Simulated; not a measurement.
System: CSO, space group Cm (No. 8), 3 atoms in the primitive cell.

```cif
data_structure
_symmetry_space_group_name_H-M 'Cm'
_symmetry_Int_Tables_number 8
_cell_length_a 5.2014
_cell_length_b 7.2557
_cell_length_c 4.2450
_cell_angle_alpha 90.000
_cell_angle_beta 102.669
_cell_angle_gamma 90.000
_cell_volume 156.31
loop_
_atom_site_label
_atom_site_type_symbol
_atom_site_symmetry_multiplicity
_atom_site_Wyckoff_symbol
_atom_site_fract_x
_atom_site_fract_y
_atom_site_fract_z
_atom_site_occupancy
S1 S 2 a 0.31168 0.00000 0.99850 1
O1 O 2 a 0.78374 0.00000 0.43643 1
C1 C 2 a 0.58039 0.00000 0.24834 1
```

Computed with an electronic-structure code: PBEsol, all-electron LAPW, non-relativistic, no spin polarisation, no spin-orbit coupling, 7×7×7 k mesh, Fermi-Dirac smearing of 0.05 eV.

What does the calculation give for the electronic structure?

There is a gap; over the k points computed it is 4.90 eV (indirect; the smallest direct gap on the k mesh is 4.99 eV). Within the window shown, the tallest peak of the filled states lies 4.2 eV under the valence-band top, at about 8 states per eV and cell.

LDA, GGA and most meta-GGA functionals understate gaps. The cell comes from a database of computed structures, and whether it is the stable form of this composition wasn't checked.

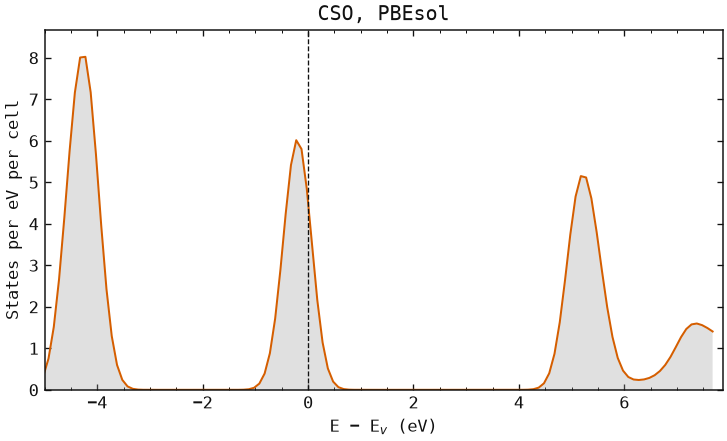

Density of states. Energies are counted from the top of the valence band. The DOS curve is built from the levels of the k mesh with Gaussians 0.55 eV wide, which also blur the band edges; ripples of that width can come from the mesh.

The PBEsol band structure behind this (3 atoms in its input) needed 2.3 min (wall time) on 2 threads of Arm Neoverse V1. Launch command: `dft run input.yaml --threads 2 --pin off --max-ram 8192MiB --backend cpu --events-out ev --progress --plain --runs-dir out`. The host was shared with other jobs. The program was a development build.
